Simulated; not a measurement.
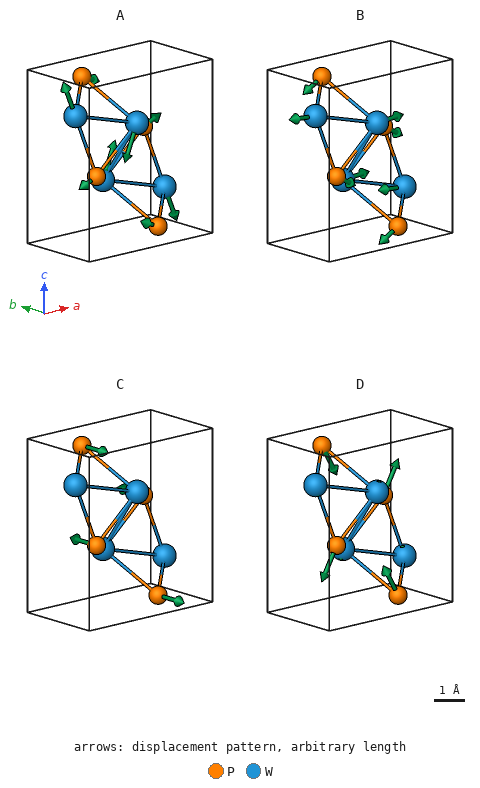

Four optical modes of crystalline PW at the zone centre, in no order. The green arrows give the relative displacements of the atoms. The picture is a ball-and-stick view of the cell of the calculation, seen from a free direction.

Computed with an electronic-structure code, DFT LDA, scalar-relativistic, plane waves, PAW. (plane-wave cutoff 420 eV; k-point mesh 6 × 12 × 6; occupations fermi dirac; smearing width 0.15 eV; no spin polarisation)

The frequencies depend somewhat on the k-mesh and the smearing.

Rank the modes by frequency, softest first.

B (157 cm⁻¹), A (183 cm⁻¹), C (335 cm⁻¹), D (383 cm⁻¹). B, B₁u: The kinetic energy is shared as W 89 %, P 11 %. A, A_g: Atoms of one kind move against one another, with no net shift of any sublattice; the kinetic energy is shared as W 95 %, P 5 %. C, A_u: The W atoms stay at rest; all motion is along b; atoms of one kind move against one another, with no net shift of their sublattice. D, A_g: Atoms of one kind move against one another, with no net shift of any sublattice; it stretches short P–W bonds (2.44 Å); the kinetic energy is shared as P 97 %, W 3 %. The crystal is metallic in this run.

Run time: the LDA phonon run behind this needed 8.9 min (wall time) on 2 threads of Intel Xeon at 2.5 GHz (Skylake/Cascade Lake), with a peak memory of 2.4 GiB. Command: `dft run input.yaml --threads 2 --pin off --max-ram 6144MiB --backend cpu --events-out ev --progress --plain --runs-dir out`. The host was shared with other jobs. The program was a development build.
